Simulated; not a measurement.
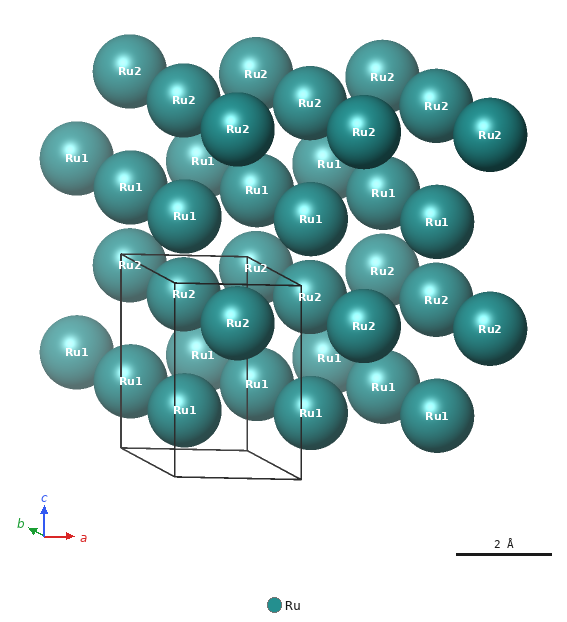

Fig. 1: The input geometry (spheres-only view of the cell of the calculation, repeated 3 × 3 × 2, seen slightly off an axis; atoms are numbered from 1 in the order of the input). An atom can appear more than once, as a periodic image.

**Geometry relaxation, with input and output: Ru (part 1 of 2)**

- system: Ru (2 atoms in the cell)
- method: DFT PBEsol, scalar-relativistic, plane waves, PAW, no spin polarisation

The structure derives from an entry of the Crystallography Open Database. It belongs to a series of runs on one base structure; here: atom 2 moved 0.15 A; relaxed back. Figures and captions count atoms from 1; the log counts them from 0 in places.

**Input**
```yaml
crystal:
  lattice:
    - [2.6895239996, 0.0, 0.0]
    - [-1.3447619998, 2.3291961078, 0.0]
    - [0.0, 0.0, 4.2519209491]
  atoms:
    - { symbol: Ru, position: [0.3608995512, 0.6661587734, 0.248821261] }
    - { symbol: Ru, position: [0.6391004488, 0.3338412266, 0.751178739] }
basis:
  ecutwfc: 420
kpoints:
  mp_grid: { grid: [12, 12, 8] }
hamiltonian:
  xc: pbesol
scf:
  occupations: { method: gaussian, width: 0.15 }
output:
  forces: true
  stress: true
  eigenvalues: true
  write_density: true
  write_potential: true
  elf: true
  volumetric_format: npy
relax:
  adjacent_minimum: "off"
  f_tol: 0.01
  max_steps: 80
  cell: { stress_tol: 0.1 }
```

Launched with:
```bash
dft run input.yaml --threads 2 --pin off --max-ram 5120MiB --backend cpu --events-out ev --progress --plain --runs-dir out
```

**What the program printed**
```
Engine: dft, aarch64-unknown-linux-gnu
Pseudopotentials: kind: paw
Pseudopotential: Ru, paw, valence charge 16, recommended cutoff 420 eV (normal), Ru.paw
Functional definition: PBEsol
  exchange = pbesol_x
  correlation = pbesol_c
Crystal: 2 atoms, lattice volume = 26.636 Å³
Basis set: ecut = 420 eV, 537 PW (Γ), exchange–correlation on 36×36×60 points (8 copies of the dense FFT grid, shifted against one another)
Bands: 20, of which v1, the nominal top of the filled ones, is band 16 counted from 1 (15 counted from 0)
Symmetry: 2 space group operations
Space group: P-1 (ITA 2), of the structure as read, at distance tolerance 3.0e-5 Å
k-points: 580 of 1152
Non-local potential: Ru, projectors of the file, l = 0: 3, l = 1: 2, l = 2: 2, l = 3: 1
PAW form: soft (Blöchl's): semilocal exchange-correlation on the pseudo side does not see the compensation charge
PAW frozen core: Ru, regenerated for the run's functional, and the local potential with it (the file was generated under x = pbe(κ = 0.804, μ = 0.2195149727645171), c = pbe(β = 0.06672455060314922))
PAW one-centre angular grid: Ru, 590 points (default); XC on 64 Gauss nodes
Initial density: superposition of atomic densities (neutral atoms: chi_scale 0, normalization atom), corrected by the library's trained network
Initial wavefunctions: pseudopotential atomic-orbital guess
Functional: x = pbesol(κ = 0.804, μ = 0.12345679012345678), c = pbesol(β = 0.046)
SCF iter   1: F=—  HF=-11632.946594 eV  |F-HF|=—  |Δ(HF+E_count)|=         —  Δρ=1.09e-2  dr2=1.94e-2  ethr=1.77e-3  ⟨swp⟩=5.0  Hψ=45368  notcnv=0
preconditioner: auto → none  [metal: Δε(μ)=0.002 eV  Ē_g=6.020 eV  σ=0.150 eV  W_gap=0.01  n_scr=8 (ndim 8)  ℏωp=28.8 eV  f_vac=0.000  D(μ)=1.40/eV (n_scr^D=22)  sad-step TF]
SCF iter   2: F=—  HF=-11632.943311 eV  |F-HF|=—  |Δ(HF+E_count)|=   3.28e-3  Δρ=5.61e-3  dr2=4.78e-3  ethr=6.06e-5  ⟨swp⟩=2.6  Hψ=20693  notcnv=0
SCF iter   3: F=—  HF=-11632.942395 eV  |F-HF|=—  |Δ(HF+E_count)|=   9.16e-4  Δρ=3.94e-4  dr2=1.24e-5  ethr=1.49e-5  ⟨swp⟩=2.0  Hψ=16344  notcnv=0
SCF iter   4: F=—  HF=-11632.942393 eV  |F-HF|=—  |Δ(HF+E_count)|=   1.94e-6  Δρ=9.64e-5  dr2=2.17e-6  ethr=3.87e-8  ⟨swp⟩=2.0  Hψ=20897  notcnv=0
SCF iter   5: F=—  HF=-11632.942393 eV  |F-HF|=—  |Δ(HF+E_count)|=   2.17e-7  Δρ=4.49e-5  dr2=1.42e-6  ethr=6.80e-9  ⟨swp⟩=2.2  Hψ=19365  notcnv=0
SCF iter   6: F=-11632.942392 eV  HF=-11632.942392 eV  |F-HF|=3.51e-8  |Δ(HF+E_count)|=   3.78e-7  Δρ=1.18e-5  dr2=4.82e-8  ethr=3.13e-10  ⟨swp⟩=6.7  Hψ=77062  notcnv=0
SCF 1 converged in 6 iterations: F = -11632.942392 eV  dr2 = 4.82e-8
  greatest PAW one-centre occupation: 0.998 electrons in one spin orbital (limit 2), on the Ru atom at site 1 (counted from 0), in its partial waves of l = 0
relax step   1: F+E_penalty+E_count = -11632.94239221 eV  Δ(F+E_penalty+E_count) = +0.000e0 eV  max|allowed force component| = 1.132e0 eV/Å  Δτ_max = 0.0000 Å  P = +1.153 GPa  Ω = 26.636 Å³  (6 SCF iters, dr2 threshold 1.00e-7 eV, accepted)
Crystal: 2 atoms, lattice volume = 26.555 Å³
Initial density: handed on by an earlier stage of this run
Initial wavefunctions: those handed on with the density
iter 1 solved again at ethr=3.01e-4 eV; its pass at ethr=3.10e-3 eV (dr2=9.63e-2 eV) is discarded
SCF iter   1: F=—  HF=-11633.021203 eV  |F-HF|=—  |Δ(HF+E_count)|=         —  Δρ=2.28e-2  dr2=9.75e-2  ethr=3.01e-4  ⟨swp⟩=1.0  Hψ=54816  notcnv=0
preconditioner: auto → none  [metal: Δε(μ)=0.001 eV  Ē_g=6.035 eV  σ=0.150 eV  W_gap=0.00  n_scr=8 (ndim 8)  ℏωp=28.8 eV  f_vac=0.000  D(μ)=1.42/eV (n_scr^D=22)]
SCF iter   2: F=—  HF=-11632.988002 eV  |F-HF|=—  |Δ(HF+E_count)|=   3.32e-2  Δρ=9.66e-3  dr2=8.08e-3  ethr=3.01e-4  ⟨swp⟩=2.0  Hψ=18561  notcnv=0
SCF iter   3: F=—  HF=-11632.986821 eV  |F-HF|=—  |Δ(HF+E_count)|=   1.18e-3  Δρ=3.04e-3  dr2=7.50e-4  ethr=2.52e-5  ⟨swp⟩=1.0  Hψ=11617  notcnv=0
SCF iter   4: F=—  HF=-11632.986870 eV  |F-HF|=—  |Δ(HF+E_count)|=   4.91e-5  Δρ=6.84e-4  dr2=3.40e-4  ethr=2.34e-6  ⟨swp⟩=2.0  Hψ=16213  notcnv=0
SCF iter   5: F=—  HF=-11632.986781 eV  |F-HF|=—  |Δ(HF+E_count)|=   8.94e-5  Δρ=1.95e-4  dr2=3.26e-6  ethr=1.06e-6  ⟨swp⟩=2.0  Hψ=16227  notcnv=0
SCF iter   6: F=—  HF=-11632.986758 eV  |F-HF|=—  |Δ(HF+E_count)|=   2.28e-5  Δρ=4.17e-5  dr2=8.86e-8  ethr=6.25e-10  ⟨swp⟩=6.9  Hψ=81257  notcnv=0
SCF iter   7: F=-11632.986758 eV  HF=-11632.986758 eV  |F-HF|=1.56e-10  |Δ(HF+E_count)|=   6.65e-9  Δρ=4.02e-6  dr2=1.06e-9  ethr=2.77e-10  ⟨swp⟩=5.0  Hψ=68847  notcnv=0
SCF 2 converged in 7 iterations: F = -11632.986758 eV  dr2 = 1.06e-9
relax step   2: F+E_penalty+E_count = -11632.98675783 eV  Δ(F+E_penalty+E_count) = -4.437e-2 eV  max|allowed force component| = 6.995e-1 eV/Å  Δτ_max = 0.1241 Å  P = +1.639 GPa  Ω = 26.555 Å³  energy of the carried Pulay correction = +2.337e-5 eV  (7 SCF iters, dr2 threshold 2.00e-7 eV, accepted)
Crystal: 2 atoms, lattice volume = 27.544 Å³
iter 1 solved again at ethr=5.81e-5 eV; its pass at ethr=3.10e-3 eV (dr2=1.86e-2 eV) is discarded
SCF iter   1: F=—  HF=-11633.002484 eV  |F-HF|=—  |Δ(HF+E_count)|=         —  Δρ=1.00e-2  dr2=1.90e-2  ethr=5.81e-5  ⟨swp⟩=1.0  Hψ=60150  notcnv=0
preconditioner: auto → none  [metal: Δε(μ)=0.001 eV  Ē_g=5.736 eV  σ=0.150 eV  W_gap=0.00  n_scr=8 (ndim 8)  ℏωp=28.3 eV  f_vac=0.000  D(μ)=1.50/eV (n_scr^D=22)]
SCF iter   2: F=—  HF=-11632.996292 eV  |F-HF|=—  |Δ(HF+E_count)|=   6.19e-3  Δρ=4.35e-3  dr2=1.69e-3  ethr=5.81e-5  ⟨swp⟩=2.0  Hψ=16274  notcnv=0
SCF iter   3: F=—  HF=-11632.996086 eV  |F-HF|=—  |Δ(HF+E_count)|=   2.05e-4  Δρ=1.29e-3  dr2=1.31e-4  ethr=5.30e-6  ⟨swp⟩=1.7  Hψ=16144  notcnv=0
SCF iter   4: F=—  HF=-11632.996054 eV  |F-HF|=—  |Δ(HF+E_count)|=   3.18e-5  Δρ=1.16e-4  dr2=1.71e-6  ethr=4.10e-7  ⟨swp⟩=1.7  Hψ=12715  notcnv=0
iter 5 did not close the SCF: its close was put off for the readings that it lacked (scf_convergence_deferred on its scf_iter line)
SCF iter   5: F=-11632.996054 eV  HF=-11632.996054 eV  |F-HF|=1.02e-7  |Δ(HF+E_count)|=   1.59e-7  Δρ=3.28e-5  dr2=1.62e-7  ethr=5.34e-9  ⟨swp⟩=2.0  Hψ=19081  notcnv=0
SCF iter   6: F=-11632.996054 eV  HF=-11632.996054 eV  |F-HF|=3.00e-8  |Δ(HF+E_count)|=   2.51e-8  Δρ=9.47e-6  dr2=3.59e-8  ethr=5.05e-10  ⟨swp⟩=6.0  Hψ=75755  notcnv=0
SCF 3 converged in 6 iterations: F = -11632.996054 eV  dr2 = 3.59e-8
relax step   3: F+E_penalty+E_count = -11632.99605426 eV  Δ(F+E_penalty+E_count) = -9.296e-3 eV  max|allowed force component| = 5.701e-3 eV/Å  Δτ_max = 0.0524 Å  P = -10.739 GPa  Ω = 27.544 Å³  energy of the carried Pulay correction = -2.572e-4 eV  (6 SCF iters, dr2 threshold 2.00e-7 eV, accepted)
Crystal: 2 atoms, lattice volume = 26.630 Å³
iter 1 solved again at ethr=5.73e-6 eV; its pass at ethr=3.10e-3 eV (dr2=1.84e-3 eV) is discarded
SCF iter   1: F=—  HF=-11633.028171 eV  |F-HF|=—  |Δ(HF+E_count)|=         —  Δρ=2.71e-3  dr2=1.46e-3  ethr=5.73e-6  ⟨swp⟩=2.0  Hψ=60275  notcnv=0
preconditioner: auto → none  [metal: Δε(μ)=0.012 eV  Ē_g=6.005 eV  σ=0.150 eV  W_gap=0.04  n_scr=8 (ndim 8)  ℏωp=28.8 eV  f_vac=0.000  D(μ)=1.44/eV (n_scr^D=22)]
SCF iter   2: F=—  HF=-11633.027881 eV  |F-HF|=—  |Δ(HF+E_count)|=   2.90e-4  Δρ=1.13e-3  dr2=1.21e-4  ethr=4.57e-6  ⟨swp⟩=2.0  Hψ=15992  notcnv=0
SCF iter   3: F=—  HF=-11633.027866 eV  |F-HF|=—  |Δ(HF+E_count)|=   1.47e-5  Δρ=3.20e-4  dr2=1.07e-5  ethr=3.77e-7  ⟨swp⟩=1.0  Hψ=11600  notcnv=0
SCF iter   4: F=—  HF=-11633.027869 eV  |F-HF|=—  |Δ(HF+E_count)|=   2.57e-6  Δρ=2.83e-5  dr2=2.21e-7  ethr=3.33e-8  ⟨swp⟩=2.7  Hψ=20748  notcnv=0
iter 5 did not close the SCF: its close was put off for the readings that it lacked (scf_convergence_deferred on its scf_iter line)
SCF iter   5: F=-11633.027869 eV  HF=-11633.027869 eV  |F-HF|=1.87e-8  |Δ(HF+E_count)|=   3.94e-8  Δρ=1.56e-5  dr2=3.87e-8  ethr=6.91e-10  ⟨swp⟩=2.0  Hψ=19584  notcnv=0
SCF iter   6: F=-11633.027869 eV  HF=-11633.027869 eV  |F-HF|=8.48e-10  |Δ(HF+E_count)|=  1.46e-10  Δρ=3.69e-6  dr2=2.40e-9  ethr=1.21e-10  ⟨swp⟩=5.3  Hψ=65605  notcnv=0
SCF 4 converged in 6 iterations: F = -11633.027869 eV  dr2 = 2.40e-9
relax step   4: F+E_penalty+E_count = -11633.02786877 eV  Δ(F+E_penalty+E_count) = -3.181e-2 eV  max|allowed force component| = 1.891e-3 eV/Å  Δτ_max = 0.0001 Å  P = +0.073 GPa  Ω = 26.630 Å³  energy of the carried Pulay correction = +1.572e-6 eV  (6 SCF iters, dr2 threshold 2.00e-7 eV, accepted)
Crystal: 2 atoms, lattice volume = 26.635 Å³
iter 1 solved again at ethr=6.03e-9 eV; its pass at ethr=3.10e-3 eV (dr2=1.93e-6 eV) is discarded
SCF iter   1: F=—  HF=-11633.027927 eV  |F-HF|=—  |Δ(HF+E_count)|=         —  Δρ=5.99e-5  dr2=4.09e-7  ethr=6.03e-9  ⟨swp⟩=3.3  Hψ=62061  notcnv=0
preconditioner: auto → none  [metal: Δε(μ)=0.005 eV  Ē_g=5.998 eV  σ=0.150 eV  W_gap=0.02  n_scr=8 (ndim 8)  ℏωp=28.8 eV  f_vac=0.000  D(μ)=1.45/eV (n_scr^D=22)]
iter 2 did not close the SCF: its close was put off for the readings that it lacked (scf_convergence_deferred on its scf_iter line)
SCF iter   2: F=-11633.027900 eV  HF=-11633.027900 eV  |F-HF|=5.48e-9  |Δ(HF+E_count)|=   2.73e-5  Δρ=2.77e-5  dr2=7.84e-8  ethr=1.28e-9  ⟨swp⟩=1.4  Hψ=13190  notcnv=0
iter 3 did not close the SCF: its close was put off for the readings that it lacked (scf_convergence_deferred on its scf_iter line)
SCF iter   3: F=-11633.027900 eV  HF=-11633.027900 eV  |F-HF|=2.23e-8  |Δ(HF+E_count)|=   5.36e-9  Δρ=6.35e-6  dr2=2.56e-8  ethr=2.45e-10  ⟨swp⟩=2.0  Hψ=16199  notcnv=0
iter 4 did not close the SCF: its close was put off for the readings that it lacked (scf_convergence_deferred on its scf_iter line)
SCF iter   4: F=-11633.027900 eV  HF=-11633.027900 eV  |F-HF|=2.87e-10  |Δ(HF+E_count)|=   6.52e-9  Δρ=2.01e-6  dr2=5.83e-10  ethr=8.01e-11  ⟨swp⟩=2.0  Hψ=16258  notcnv=0
iter 5 did not close the SCF: its close was put off for the readings that it lacked (scf_convergence_deferred on its scf_iter line)
SCF iter   5: F=-11633.027900 eV  HF=-11633.027900 eV  |F-HF|=3.64e-12  |Δ(HF+E_count)|=  4.37e-11  Δρ=6.19e-7  dr2=2.08e-11  ethr=1.82e-12  ⟨swp⟩=2.0  Hψ=16741  notcnv=0
SCF iter   6: F=-11633.027900 eV  HF=-11633.027900 eV  |F-HF|=0.00e0  |Δ(HF+E_count)|=  3.64e-12  Δρ=8.15e-8  dr2=3.48e-13  ethr=1.00e-12  ⟨swp⟩=4.0  Hψ=48670  notcnv=0
SCF 5 converged in 6 iterations: F = -11633.027900 eV  dr2 = 3.48e-13
relax step   5: F+E_penalty+E_count = -11633.02789978 eV  Δ(F+E_penalty+E_count) = -3.102e-5 eV  max|allowed force component| = 4.793e-4 eV/Å  Δτ_max = 0.0001 Å  P = -0.005 GPa  Ω = 26.635 Å³  energy of the carried Pulay correction = +1.592e-7 eV  (6 SCF iters, dr2 threshold 2.00e-7 eV, accepted)
Initial wavefunctions: pseudopotential atomic-orbital guess (no wavefunctions were taken with the density)
iter 1 solved again at ethr=1.03e-8 eV; its pass at ethr=3.10e-3 eV (dr2=3.29e-6 eV) is discarded
```

Cost: the PBEsol cell relaxation behind this (2 atoms in its input) took 47 s on 2 threads of Arm Neoverse V2, with a peak memory of 0.54 GiB. The host was shared, so the time is rough. The program was a development build.
